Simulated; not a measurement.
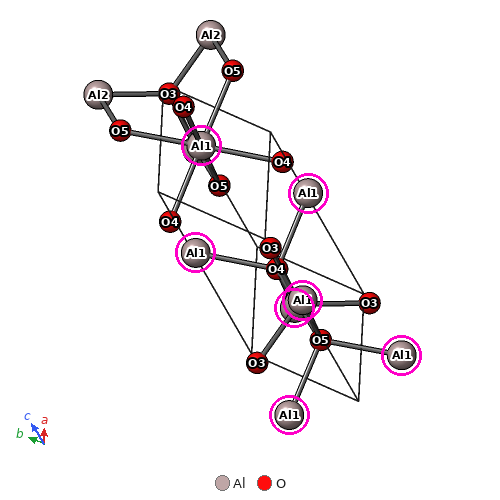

Four computed energy maps of cells of Al₂O₃. The picture above is the structure of the first map.

Map 1

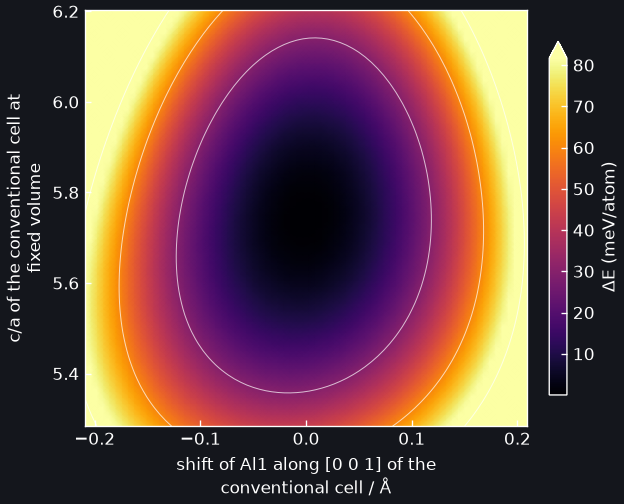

Al2O3 (R3m, No. 160; 5 atoms in the cell). 
- The energy is mapped over a free internal coordinate and the cell.
- First axis: shift of Al1 along [0 0 1] of the conventional cell, Cartesian (0 0 −1), its symmetry partners moved as symmetry demands (measured in the relaxed cell). Second axis: c/a of the conventional cell at fixed volume.
- Nothing is relaxed (all other coordinates fixed).
- Grid: 9 × 9 points.
- Points are written as (first, second).
- Energies are in meV/atom, from the lowest grid point.
- Level of theory: DFT PBEsol, scalar-relativistic, plane waves, PAW. Settings: cutoff 520 eV, k-mesh 9×9×9, gaussian smearing 0.05 eV, no spin polarisation.

The picture shows a smooth colour map with a few white contour lines, one colour for all values above the top of the scale. Between grid points the surface is interpolated.

Map 2

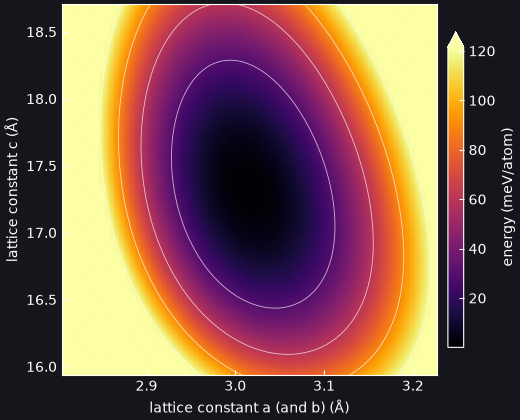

Al2O3 (R3m, No. 160; 5 atoms in the cell). The energy is mapped over the lattice constants a and c of the conventional cell. Coordinates scanned: (1) lattice constant a (and b); (2) lattice constant c. Nothing is relaxed (fractional coordinates fixed). The scan uses a 9 × 9 grid. Points are written as (first, second). All energies are given in meV/atom relative to the lowest grid point. This map comes from an electronic-structure code, DFT PBEsol, scalar-relativistic, plane waves, PAW. Settings: cutoff 520 eV, k-mesh 9×9×9, gaussian smearing 0.05 eV, no spin polarisation.

The picture shows a smooth colour map with a few white contour lines, one colour for all values above the top of the scale. Between grid points the surface is interpolated.

Map 3

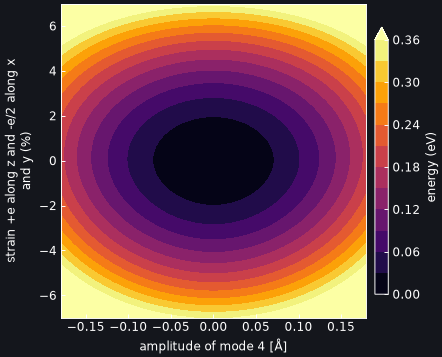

Al₂O₃ (R3m, No. 160; 5 atoms in the cell). The energy is mapped over a normal mode and a strain (zone-centre modes of the 5-atom cell of this scan). The first coordinate is: amplitude of mode 4 (225 cm⁻¹), largest displacement in the unstrained cell; the second: strain +e along z and -e/2 along x and y. Nothing is relaxed (the pattern is fixed in fractional coordinates). The scan uses a 5 × 5 grid; 15 points were computed and 10 follow by symmetry. Points are written as (first, second). Energies: eV per cell, counted from the lowest grid point. Method: DFT PBEsol, scalar-relativistic, plane waves, PAW. Settings: cutoff 520 eV, k-mesh 9×9×9, gaussian smearing 0.05 eV, no spin polarisation.

The picture shows filled contours, one colour for all values above the top of the scale. Between grid points the surface is interpolated.

Map 4

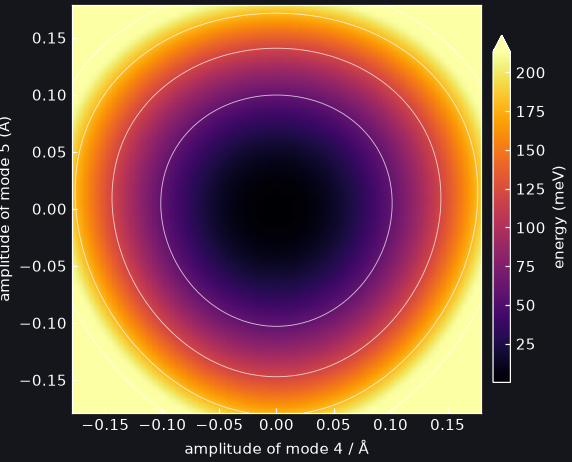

Al2O3 (R3m, No. 160; 5 atoms in the cell). The energy is mapped over two normal modes frozen in (zone-centre modes of the 5-atom cell of this scan). First axis: amplitude of mode 4 (225 cm⁻¹), largest displacement. Second axis: amplitude of mode 5 (225 cm⁻¹), largest displacement. Nothing is relaxed (the cell and all other modes fixed). The grid has 7 × 7 points; 28 points were computed and 21 follow by symmetry. Points are written as (first, second). All energies are given in meV per cell relative to the lowest grid point. Theory: DFT PBEsol, scalar-relativistic, plane waves, PAW. Settings: cutoff 520 eV, k-mesh 9×9×9, gaussian smearing 0.05 eV, no spin polarisation.

In the figure: a smooth colour map with a few white contour lines, one colour for all values above the top of the scale. Between grid points the surface is interpolated.

Q: What does each map show?

A: Map 1: The lowest grid point is at (0.000 Å, 5.743). No other kind of well shows on this grid. The highest grid point, (−0.209 Å, 6.203), lies 162 meV/atom above the lowest. Round the minimum the two coordinates are weakly coupled (coupling −0.10 in units of the two stiffnesses). The gap on the k-mesh is 4.1 eV at the lowest point and runs from 3.2 to 4.3 eV over the map.
Map 2: The lowest grid point is at (3.016 Å, 17.321 Å). It is the only kind of minimum in the scanned range. The highest grid point, (2.805 Å, 15.935 Å), lies 383 meV/atom above the lowest. Round the minimum the valley is somewhat tilted: raising lattice constant a (and b) shifts the best value of lattice constant c downwards (coupling k₁₂/√(k₁₁k₂₂) about 0.3). The gap on the k-mesh is 4.1 eV at the lowest point and runs from 2.4 to 6.1 eV over the map.
Map 3: The lowest grid point is at (0.00 Å, 0.0 %). No other kind of well shows on this grid. The highest grid point, (−0.18 Å, −7.0 %), lies 0.568 eV above the lowest. The gap on the k-mesh is 4.1 eV at the lowest point and runs from 3.5 to 4.4 eV over the map.
Map 4: The lowest grid point is at (0.000 Å, 0.000 Å). No other kind of well shows on this grid. The highest grid point, (−0.179 Å, −0.179 Å), lies 394 meV above the lowest. The gap on the k-mesh is 4.1 eV at the lowest point and runs from 3.8 to 4.1 eV over the map.

Q: Maps 1, 2, 3, 4 start from a relaxed reference structure. Do they show a way to lower its energy?

A: No. In each of them the reference is the lowest point, within the accuracy of the grid, so it is stable against the distortions scanned (other distortions weren't tried).

PAW datasets: the set soft_1.

Time and hardware: 4 timed runs behind this (inputs of 5 atoms) took 5.4 to 27 min of wall time each, on one thread of Arm Neoverse N1 or Intel Xeon 6975P-C (Granite Rapids). Launch command: `dft run input.yaml --threads 1 --pin off --max-ram 2048MiB --backend cpu --events-out ev --progress --plain --runs-dir out`. The hosts were shared, so the times are rough. The program was a development build.
